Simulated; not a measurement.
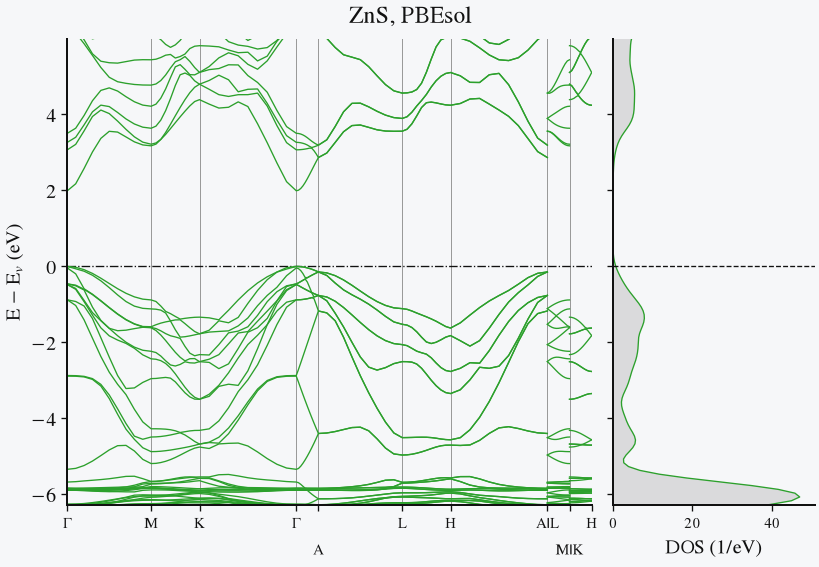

Band structure and density of states. Energies are counted from the top of the valence band. The DOS curve is built from the levels of the k mesh with Gaussians 0.55 eV wide, which also blur the band edges; ripples of that width can come from the mesh.

Which Bravais lattice do the labels of the path belong to?

Answer. A hexagonal (primitive) lattice: the path Γ–M–K–Γ–A–L–H–A|L–M|K–H runs through the special points of its Brillouin zone.

Calculation on ZnS, space group P6_3mc, 8 atoms in the cell; a = 3.823 Å, c = 12.520 Å (hexagonal axes).

Method: PBEsol, built-in PAW, no spin polarisation, no spin-orbit coupling, 8×8×3 k mesh, 420 eV cutoff.

Is there a gap? Give its size, its kind and where the band edges lie.

Answer. The material is gapped. The gap along this path is 1.99 eV and direct: both edges lie at Γ.

How much do the top valence band and the lowest conduction band disperse along the path?

Answer. The top valence band spans 1.6 eV and the lowest conduction band 2.5 eV.

How many bands meet at the valence-band top?

Answer. Two bands meet at the valence-band top at Γ: it is doubly degenerate (spin aside). The next level lies only 0.04 eV lower.

The PAW data sets were made with another functional. LDA, GGA and most meta-GGA functionals understate gaps.

Time and hardware: the PBEsol band structure behind this (8 atoms in its input) needed 19 s of wall time on 4 threads of Arm Neoverse V1, with a peak memory of 0.8 GiB. Launch command: `dft run input.yaml --threads 4 --pin off --max-ram 11264MiB --backend cpu --events-out ev --progress --plain --runs-dir out`. The host was shared with other jobs. The program was a development build.
